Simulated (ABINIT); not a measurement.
Run report: La2O3, effective mass calculation (part 3 of 3)

La2O3 (P-3m1, 5 atoms in the cell); Kohn-Sham DFT of a periodic cell, LDA, JTH PAW LDA v2.0, no spin polarisation (ABINIT 10.8.3); cutoff 517.02 eV, 6×6×4 k-mesh, fixed occupations. The structure derives from a Materials Project entry.

**Output, continued**
```
 Real(R)+Recip(G) space primitive vectors, cartesian coordinates (Bohr,Bohr^-1):
 R(1)=  7.4280936  0.0000000  0.0000000  G(1)=  0.1346240  0.0777252  0.0000000
 R(2)= -3.7140468  6.4329178  0.0000000  G(2)=  0.0000000  0.1554505  0.0000000
 R(3)=  0.0000000  0.0000000 11.5499182  G(3)=  0.0000000  0.0000000  0.0865807
 Unit cell volume ucvol=  5.5190494E+02 bohr^3
 Angles (23,13,12)=  9.00000000E+01  9.00000000E+01  1.20000000E+02 degrees
 setup1 : take into account q-point for computing boxcut.

 Coarse grid specifications (used for wave-functions):

 getcut: wavevector=  0.0000  0.0000  0.0000  ngfft=  30  30  48
         ecut(hartree)=     19.000   => boxcut(ratio)=   2.05979

 Fine grid specifications (used for densities):

 getcut: wavevector=  0.0000  0.0000  0.0000  ngfft=  45  45  72
         ecut(hartree)=     38.000   => boxcut(ratio)=   2.13461
--------------------------------------------------------------------------------

 ==>  initialize data related to q vector <==

 The list of irreducible perturbations for this q vector is:
    1)    idir= 1    ipert=   6
    2)    idir= 2    ipert=   6
    3)    idir= 3    ipert=   6

================================================================================

--------------------------------------------------------------------------------
 Perturbation wavevector (in red.coord.)   0.000000  0.000000  0.000000
 Perturbation : derivative vs k along direction   1
 The set of symmetries contains only one element for this perturbation.
 symkpt : not enough symmetry to change the number of k points.

--------------------------------------------------------------------------------

--------------------------------------------------------------------------------

 Initialisation of the first-order wave-functions :
  ireadwf=   0

--- !BeginCycle
iteration_state: {dtset: 3, }
solver: {iscf: -3, nstep: 200, nline: 4, wfoptalg: 10, }
tolerances: {tolwfr: 1.00E-20, }
...

     iter   2DEtotal(Ha)        deltaE(Ha) residm    vres2
-ETOT  1  -43.207977441562     -4.321E+01 3.705E-01 0.000E+00
 ETOT  2  -43.611388680381     -4.034E-01 1.055E-02 0.000E+00
 ETOT  3  -43.618639916122     -7.251E-03 4.217E-03 0.000E+00
 ETOT  4  -43.618803323019     -1.634E-04 3.203E-03 0.000E+00
 ETOT  5  -43.618807386073     -4.063E-06 1.660E-03 0.000E+00
 ETOT  6  -43.618807491027     -1.050E-07 1.155E-03 0.000E+00
 ETOT  7  -43.618807493696     -2.668E-09 6.268E-04 0.000E+00
 ETOT  8  -43.618807493769     -7.304E-11 4.391E-04 0.000E+00
 ETOT  9  -43.618807493770     -1.435E-12 2.500E-04 0.000E+00
 ETOT 10  -43.618807493772     -2.110E-12 1.761E-04 0.000E+00
[... 72 further cycles ...]
 ETOT 83  -43.618807493772     -1.421E-14 4.507E-19 0.000E+00
 ETOT 84  -43.618807493772      0.000E+00 3.392E-19 0.000E+00
 ETOT 85  -43.618807493772      0.000E+00 1.793E-19 0.000E+00
 ETOT 86  -43.618807493772      0.000E+00 1.349E-19 0.000E+00
 ETOT 87  -43.618807493772      0.000E+00 7.132E-20 0.000E+00
 ETOT 88  -43.618807493772      2.842E-14 5.368E-20 0.000E+00
 ETOT 89  -43.618807493772     -2.132E-14 2.837E-20 0.000E+00
 ETOT 90  -43.618807493772      0.000E+00 2.135E-20 0.000E+00
 ETOT 91  -43.618807493772     -7.105E-15 1.128E-20 0.000E+00
 ETOT 92  -43.618807493772      1.421E-14 9.855E-21 0.000E+00

 At SCF step   92   max residual=  9.85E-21 < tolwfr=  1.00E-20 =>converged.
================================================================================

 ----iterations are completed or convergence reached----

 Mean square residual over all n,k,spin=   54.889E-22; max=  98.546E-22
 dfpt_looppert : ek2=    7.6319184266E+01
          f-sum rule ratio=    1.1445069253E+00
 Expectation of eigenvalue derivatives (hartree) for nkpt=   2  k points:
  (in case of degenerate eigenvalues, averaged derivative)
 kpt#   1, nband= 26, wtk=  0.50000, kpt=  0.5000  0.0000  0.5000 (reduced coord)
  -0.00000   -0.00000   -0.00000    0.00000    0.00000   -0.00000    0.00000   -0.00000
   0.00000   -0.00000   -0.00000   -0.00000   -0.00000    0.00000   -0.00000   -0.00000
   0.00000   -0.00000    0.00000    0.00000   -0.00000    0.00000   -0.00000    0.00000
  -0.00000   -0.00001
 prteigrs : prtvol=0 or 1, do not print more k-points.

 2DEtotal=   -0.4361880749E+02 Ha. Also 2DEtotal=   -0.118692821830E+04 eV
    (  non-var. 2DEtotal :   -4.3618825303E+01 Ha)

--------------------------------------------------------------------------------
 Perturbation wavevector (in red.coord.)   0.000000  0.000000  0.000000
 Perturbation : derivative vs k along direction   2
 The set of symmetries contains only one element for this perturbation.
 symkpt : not enough symmetry to change the number of k points.

--------------------------------------------------------------------------------

--------------------------------------------------------------------------------

 Initialisation of the first-order wave-functions :
  ireadwf=   0

--- !BeginCycle
iteration_state: {dtset: 3, }
solver: {iscf: -3, nstep: 200, nline: 4, wfoptalg: 10, }
tolerances: {tolwfr: 1.00E-20, }
...

     iter   2DEtotal(Ha)        deltaE(Ha) residm    vres2
-ETOT  1  -41.182233392020     -4.118E+01 2.518E-01 0.000E+00
 ETOT  2  -41.562688361172     -3.805E-01 1.205E-02 0.000E+00
 ETOT  3  -41.569415372265     -6.727E-03 3.464E-03 0.000E+00
 ETOT  4  -41.569560603436     -1.452E-04 2.015E-03 0.000E+00
 ETOT  5  -41.569564070976     -3.468E-06 9.139E-04 0.000E+00
 ETOT  6  -41.569564157658     -8.668E-08 5.628E-04 0.000E+00
 ETOT  7  -41.569564159573     -1.914E-09 2.665E-04 0.000E+00
 ETOT  8  -41.569564159619     -4.651E-11 1.738E-04 0.000E+00
 ETOT  9  -41.569564159615      4.412E-12 8.745E-05 0.000E+00
 ETOT 10  -41.569564159616     -1.847E-12 6.008E-05 0.000E+00
[... 69 further cycles ...]
 ETOT 80  -41.569564159617      0.000E+00 5.760E-19 0.000E+00
 ETOT 81  -41.569564159617      0.000E+00 3.279E-19 0.000E+00
 ETOT 82  -41.569564159617      7.105E-15 2.290E-19 0.000E+00
 ETOT 83  -41.569564159617     -7.105E-15 1.304E-19 0.000E+00
 ETOT 84  -41.569564159617      1.421E-14 9.106E-20 0.000E+00
 ETOT 85  -41.569564159617     -2.132E-14 5.185E-20 0.000E+00
 ETOT 86  -41.569564159617      7.105E-15 3.621E-20 0.000E+00
 ETOT 87  -41.569564159617      7.105E-15 2.062E-20 0.000E+00
 ETOT 88  -41.569564159617      0.000E+00 1.440E-20 0.000E+00
 ETOT 89  -41.569564159617      0.000E+00 9.779E-21 0.000E+00

 At SCF step   89   max residual=  9.78E-21 < tolwfr=  1.00E-20 =>converged.
================================================================================

 ----iterations are completed or convergence reached----

 Mean square residual over all n,k,spin=   57.850E-22; max=  97.794E-22
 dfpt_looppert : ek2=    7.6319184266E+01
          f-sum rule ratio=    1.0833160105E+00
 Expectation of eigenvalue derivatives (hartree) for nkpt=   2  k points:
  (in case of degenerate eigenvalues, averaged derivative)
 kpt#   1, nband= 26, wtk=  0.50000, kpt=  0.5000  0.0000  0.5000 (reduced coord)
  -0.00000   -0.00000   -0.00000    0.00000    0.00000   -0.00000   -0.00000    0.00000
   0.00000    0.00000    0.00000   -0.00000   -0.00000   -0.00000    0.00000   -0.00000
   0.00000   -0.00000   -0.00000    0.00000   -0.00000    0.00000   -0.00000    0.00000
  -0.00000   -0.00000
 prteigrs : prtvol=0 or 1, do not print more k-points.

 2DEtotal=   -0.4156956416E+02 Ha. Also 2DEtotal=   -0.113116546642E+04 eV
    (  non-var. 2DEtotal :   -4.1569579165E+01 Ha)

--------------------------------------------------------------------------------
 Perturbation wavevector (in red.coord.)   0.000000  0.000000  0.000000
 Perturbation : derivative vs k along direction   3
 The set of symmetries contains only one element for this perturbation.
 symkpt : not enough symmetry to change the number of k points.

--------------------------------------------------------------------------------

--------------------------------------------------------------------------------

 Initialisation of the first-order wave-functions :
  ireadwf=   0

--- !BeginCycle
iteration_state: {dtset: 3, }
solver: {iscf: -3, nstep: 200, nline: 4, wfoptalg: 10, }
tolerances: {tolwfr: 1.00E-20, }
...

     iter   2DEtotal(Ha)        deltaE(Ha) residm    vres2
-ETOT  1  -12.408083308994     -1.241E+01 6.810E-02 0.000E+00
 ETOT  2  -12.500916267037     -9.283E-02 1.932E-03 0.000E+00
 ETOT  3  -12.502307391199     -1.391E-03 3.463E-04 0.000E+00
 ETOT  4  -12.502332974661     -2.558E-05 1.139E-04 0.000E+00
 ETOT  5  -12.502333502758     -5.281E-07 8.480E-05 0.000E+00
 ETOT  6  -12.502333514497     -1.174E-08 3.657E-05 0.000E+00
 ETOT  7  -12.502333514828     -3.303E-10 3.362E-05 0.000E+00
 ETOT  8  -12.502333514841     -1.313E-11 1.403E-05 0.000E+00
 ETOT  9  -12.502333514843     -1.954E-12 1.241E-05 0.000E+00
 ETOT 10  -12.502333514843     -2.540E-13 5.348E-06 0.000E+00
[... 63 further cycles ...]
 ETOT 74  -12.502333514843      3.553E-15 4.889E-19 0.000E+00
 ETOT 75  -12.502333514843     -5.329E-15 4.751E-19 0.000E+00
 ETOT 76  -12.502333514843      1.776E-15 1.895E-19 0.000E+00
 ETOT 77  -12.502333514843      0.000E+00 1.840E-19 0.000E+00
 ETOT 78  -12.502333514843      0.000E+00 7.345E-20 0.000E+00
 ETOT 79  -12.502333514843     -1.776E-15 7.127E-20 0.000E+00
 ETOT 80  -12.502333514843      5.329E-15 2.847E-20 0.000E+00
 ETOT 81  -12.502333514843     -5.329E-15 2.760E-20 0.000E+00
 ETOT 82  -12.502333514843      5.329E-15 1.103E-20 0.000E+00
 ETOT 83  -12.502333514843      0.000E+00 9.799E-21 0.000E+00

 At SCF step   83   max residual=  9.80E-21 < tolwfr=  1.00E-20 =>converged.
================================================================================

 ----iterations are completed or convergence reached----

 Mean square residual over all n,k,spin=   54.673E-22; max=  97.994E-22
 dfpt_looppert : ek2=    2.3675104460E+01
          f-sum rule ratio=    1.0505463479E+00
 Expectation of eigenvalue derivatives (hartree) for nkpt=   2  k points:
  (in case of degenerate eigenvalues, averaged derivative)
 kpt#   1, nband= 26, wtk=  0.50000, kpt=  0.5000  0.0000  0.5000 (reduced coord)
  -0.00000   -0.00000    0.00000   -0.00000    0.00000    0.00000    0.00000    0.00000
  -0.00000    0.00000    0.00000    0.00000   -0.00000   -0.00000    0.00000    0.00000
   0.00000   -0.00000    0.00000    0.00000   -0.00000    0.00000    0.00000   -0.00000
  -0.00000   -0.00002
 prteigrs : prtvol=0 or 1, do not print more k-points.

 2DEtotal=   -0.1250233351E+02 Ha. Also 2DEtotal=   -0.340205826248E+03 eV
    (  non-var. 2DEtotal :   -1.2502317536E+01 Ha)

 CALCULATION OF EFFECTIVE MASSES
 NOTE : Additional infos (eff. mass eigenvalues, eigenvectors and, if degenerate, average mass) are available in stdout.

 K-point ( 0.500, 0.000, 0.500) | band =    20
 Effective mass tensor:
             -3.3809141611              0.3338303674             -0.0204863257
              0.3338303674             -3.7663882716             -0.0118277851
             -0.0204863257             -0.0118277851             -1.0307529364
 Effective mass tensor eigenvalues:
             -3.9591253227             -3.1884364557             -1.0304935907
 Angular average effective mass 1/(<1/m>)=  -1.9523329544
 Angular average effective mass for Frohlich model (<m**0.5>)**2=  -2.1929549801
 Effective masses along directions: (cart. coord. / red. coord. -> eff. mass)
    1:   1.000000  0.000000  0.000000 /   0.894427 -0.447214  0.000000 ->  -3.3508754905
    2:   0.000000  1.000000  0.000000 /   0.000000  1.000000  0.000000 ->  -3.7332398315
    3:   0.000000  0.000000  1.000000 /   0.000000  0.000000  1.000000 ->  -1.0305774173
    4:   0.707107  0.707107  0.000000 /   0.939071  0.343724  0.000000 ->  -3.2297940615
    5:   0.577350  0.577350  0.577350 /   0.530619  0.194220  0.825058 ->  -1.9109563347

 K-point ( 0.333, 0.333, 0.000) | band =    21
 Effective mass tensor:
              1.3266722220             -0.0001395903             -0.0001300149
             -0.0001395903              1.3266693064             -0.0001772478
             -0.0001300149             -0.0001772478              1.3407334763
 Effective mass tensor eigenvalues:
              1.3265278372              1.3268102883              1.3407368792
 Angular average effective mass 1/(<1/m>)=   1.3313254079
 Angular average effective mass for Frohlich model (<m**0.5>)**2=   1.3313352677
 Effective masses along directions: (cart. coord. / red. coord. -> eff. mass)
    1:   1.000000  0.000000  0.000000 /   0.894427 -0.447214  0.000000 ->   1.3266721947
    2:   0.000000  1.000000  0.000000 /   0.000000  1.000000  0.000000 ->   1.3266692683
    3:   0.000000  0.000000  1.000000 /   0.000000  0.000000  1.000000 ->   1.3407334398
    4:   0.707107  0.707107  0.000000 /   0.939071  0.343724  0.000000 ->   1.3265311387
    5:   0.577350  0.577350  0.577350 /   0.530619  0.194220  0.825058 ->   1.3310276091

 END OF EFFECTIVE MASSES SECTION

================================================================================

 ---- first-order wavefunction calculations are completed ----

 respfn : d/dk was computed, but no 2DTE, so no DDB output.

== END DATASET(S) ==============================================================
================================================================================

 -outvars: echo values of variables after computation  --------
            acell      1.0000000000E+00  1.0000000000E+00  1.0000000000E+00 Bohr
           etotal1    -1.1321091446E+02
           etotal3    -1.2502333515E+01
            fcart1     9.0623696718E-31  7.3250261973E-30  1.8625422788E-03
                       9.0623696718E-31 -3.1392969417E-30 -1.8625422788E-03
                       9.0623696718E-31 -5.2321615695E-31 -0.0000000000E+00
                      -8.1561327046E-30  4.7089454126E-30 -4.5937244056E-04
                       5.4374218031E-30 -8.3714585112E-30  4.5937244056E-04
            rprim      7.4280936462E+00  0.0000000000E+00  0.0000000000E+00
                      -3.7140468231E+00  6.4329177993E+00  0.0000000000E+00
                       0.0000000000E+00  0.0000000000E+00  1.1549918239E+01
           strten1     2.0092330551E-04  2.0092330551E-04  1.9084875863E-04
                       0.0000000000E+00  0.0000000000E+00  0.0000000000E+00
           xangst     -3.0773589100E-16  2.2694356645E+00  1.5049810301E+00
                       1.9653889377E+00  1.1347178322E+00  4.6069724857E+00
                       0.0000000000E+00  0.0000000000E+00  0.0000000000E+00
                      -3.0773589100E-16  2.2694356645E+00  3.9476536291E+00
                       1.9653889377E+00  1.1347178322E+00  2.1642998867E+00
             xred      3.3333333333E-01  6.6666666667E-01  2.4623568000E-01
                       6.6666666667E-01  3.3333333333E-01  7.5376432000E-01
                       0.0000000000E+00  0.0000000000E+00  0.0000000000E+00
                       3.3333333333E-01  6.6666666667E-01  6.4589065000E-01
                       6.6666666667E-01  3.3333333333E-01  3.5410935000E-01
 Calculation completed.
```

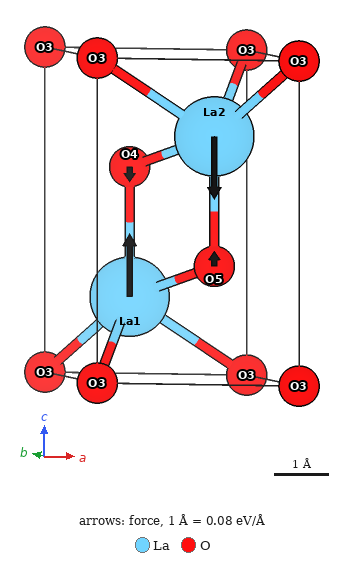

*Forces on the atoms as black arrows (ball-and-stick view of the cell of the calculation, seen at an oblique angle; atoms are numbered from 1 in the order of the input).*

The largest act on La1, La2 (0.10 eV/Å). The geometry is not a stationary point of this energy.

The run was set up as follows.

**The input**
```
# Datasets
ndtset 3

# Pseudopotentials
pp_dirpath "./"
pseudos "La.LDA_PW-JTH.xml, O.LDA_PW-JTH.xml"

# Structure
acell 3*1.0
rprim
     7.4280936462     0.0000000000     0.0000000000
    -3.7140468231     6.4329177993     0.0000000000
     0.0000000000     0.0000000000    11.5499182392
ntypat 2
znucl 57 8
natom 5
typat 1 1 2 2 2
xred
            1/3            2/3   0.2462356800
            2/3            1/3   0.7537643200
            0.0            0.0            0.0
            1/3            2/3   0.6458906500
            2/3            1/3   0.3541093500

# Plane-wave basis
ecut 517.016339 eV
pawecutdg 38.0

# Exchange and correlation
ixc 7

# Bands and occupations
occopt 1

# SCF cycle
nstep 80
diemac 6.0

# Output
iomode 3
prteig 0
prtebands 0

# Dataset 1: ground state
kptopt1 1
ngkpt1 6 6 4
nshiftk1 1
shiftk1 0.0 0.0 0.0
nband1 20
tolvrs1 1.0e-11
prtden1 1
prtwf1 0

# Datasets 2 and 3: the band edges
kptopt2 0
nkpt2 2
kpt2
  1/2 0.0 1/2
  1/3 1/3 0.0
istwfk2 2*1
nband2 26
getden2 1
kptopt3 0
nkpt3 2
kpt3
  1/2 0.0 1/2
  1/3 1/3 0.0
istwfk3 2*1
nband3 26
getden3 1

# Dataset 2: bands at fixed density
iscf2 -2
nbdbuf2 2
tolwfr2 1.0e-20
nstep2 200

# Dataset 3: effective masses
iscf3 -3
getwfk3 2
rfelfd3 2
rfdir3 1 1 1
nqpt3 1
qpt3 0.0 0.0 0.0
tolwfr3 1.0e-20
nbdbuf3 2
nstep3 200
efmas3 1
efmas_bands3 20 20 21 21
efmas_calc_dirs3 1
efmas_n_dirs3 5
efmas_dirs3
  1 0 0
  0 1 0
  0 0 1
  1 1 0
  1 1 1
efmas_ntheta3 40
prtwf3 0
prtden3 0
prtpot3 0
```

Launched with:
```bash
abinit run.abi > log 2>&1
```

**Summary**

```csv
quantity,value
outcome,converged
space group (tolerance 0.01 Å),P-3m1 (164)
electrons treated,40
free energy,−3080.6259 eV
Fermi energy,2.468 eV
pressure,−5.81 GPa
largest force (length of the vector),0.096 eV/Å
hardware,"1 thread of Intel Xeon (Granite Rapids), 192 GiB of memory available, shared host"
wall time,2.1 min
peak memory,0.3 GiB
```

The cell is under a tension of 5.8 GPa at this level, so it is not at its equilibrium volume.
